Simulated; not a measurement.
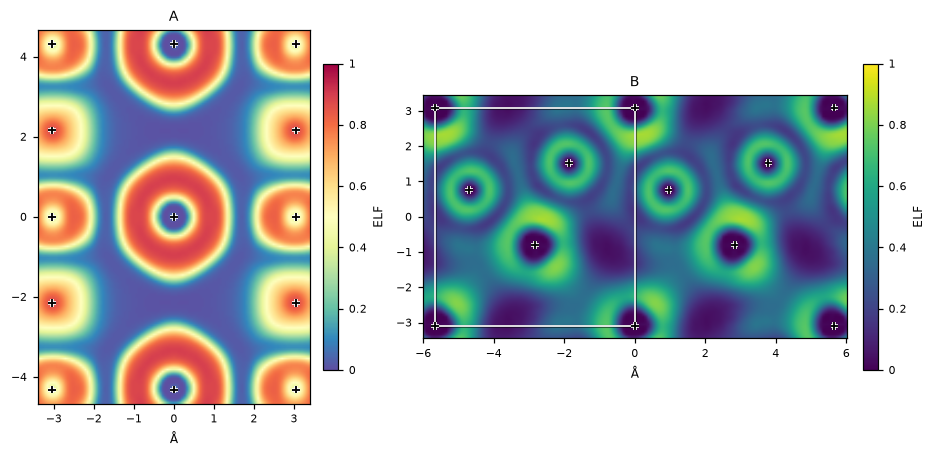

The ELF of 2 systems, each on a plane through atoms (crosses mark nuclei in the plane).

Level of theory: DFT LDA, scalar-relativistic, plane waves, PAW.

System 1: PW, the (010) plane of the conventional cell. Space group Pnma.

System 2: CsAgF3, the (110) plane of the calculation cell. Space group Pm-3m.

```
Cs Ag F
1.0
    -3.05267    3.05267    4.31662
     3.05267   -3.05267    4.31662
     3.05267    3.05267   -4.31662
Cs Ag F
2 2 6
Cartesian
  0.0000 0.0000 2.1583
  0.0000 0.0000 6.4749
  0.0000 3.0527 0.0000
  3.0527 0.0000 0.0000
  1.5262 4.5789 0.0000
  1.5264 1.5263 0.0000
  1.5264 -1.5262 4.3166
  1.5263 1.5264 4.3166
  0.0000 3.0527 2.1583
  3.0527 0.0000 2.1583
```

Q: Which map belongs to which system?

A: Panel A is system 2, CsAgF3: the plane holds Cs, Ag and F. Ag–F (2.16 Å): the ELF peaks at about 0.75 in the valence shell of F, 0.6 Å from its nucleus, and drops to about 0.10 between the two atoms (no localised pair shows between them). Panel B is system 1, PW: the plane holds P and W. P–W (2.44 Å): the ELF peaks at about 0.75 in the valence shell of P, 0.8 Å from its nucleus, and is about 0.30 at the midpoint.

Wall time of the runs: LDA single point (8 atoms), 49 s on 4 threads of Intel Xeon Platinum 8488C (Sapphire Rapids); LDA cell relaxation (10 atoms), 4.6 min on 4 threads of Arm Neoverse N1. This isn't a like-for-like benchmark. The hosts were shared, so the times are rough. The program was a development build.
